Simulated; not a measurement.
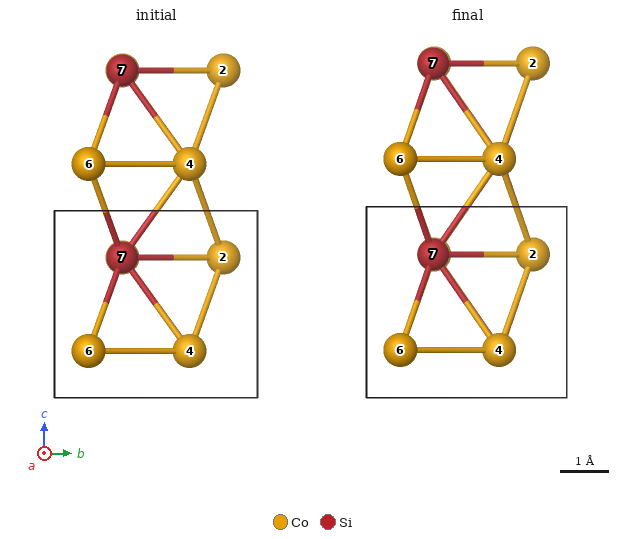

The structure of solid Co3Si (set up in P6_3/mmc) before (left) and after (right) a relaxation, at one scale.

The picture is a ball-and-stick view of the cell of the calculation, repeated 1 × 1 × 2 with one cell outlined, seen along the a axis.

Method: DFT r2SCAN, scalar-relativistic, plane waves, PAW. Set-up: plane-wave cutoff 500 eV; k-point mesh 12 × 12 × 10; occupations gaussian; smearing width 0.1 eV; collinear spin; cell and atoms relaxed; force threshold 0.005 eV/Å; at most 80 steps.

**Summarise the run.**

The largest moves relative to the cell, 0.012 Å, are those of Co atoms. Si stays in place. The drawn cell changes as follows: a = b 4.976 → 4.909 Å (−1.4 %), c 3.973 → 4.058 Å (+2.1 %); the volume changes by −0.6 %. Some distances before and after: Co–Co 2.476 → 2.422 Å, Co–Si 2.488 → 2.455 Å, Co–Co 2.456 → 2.486 Å, Co–Si 2.447 → 2.464 Å. The space group stays P6_3/mmc (No. 194). The energy falls by 70.7 meV per cell of the calculation in 4 accepted moves (7 points after the start). Largest force component: 0.29 eV/Å at the start, 0.0012 eV/Å at the end. Pressure: −1.54 GPa at the start and −0.01 GPa at the end. The line search rejected the trial step at point 5 of the run, counted from 0. At 2 points the geometry stayed and the basis and grid were re-selected for the new cell (energy shift of 0.1 meV per cell of the calculation at most each time). Cost: 8 min on 2 threads of Intel(R) Xeon(R) 6975P-C (Granite Rapids), with other jobs on the host, peak memory 1.6 GiB.
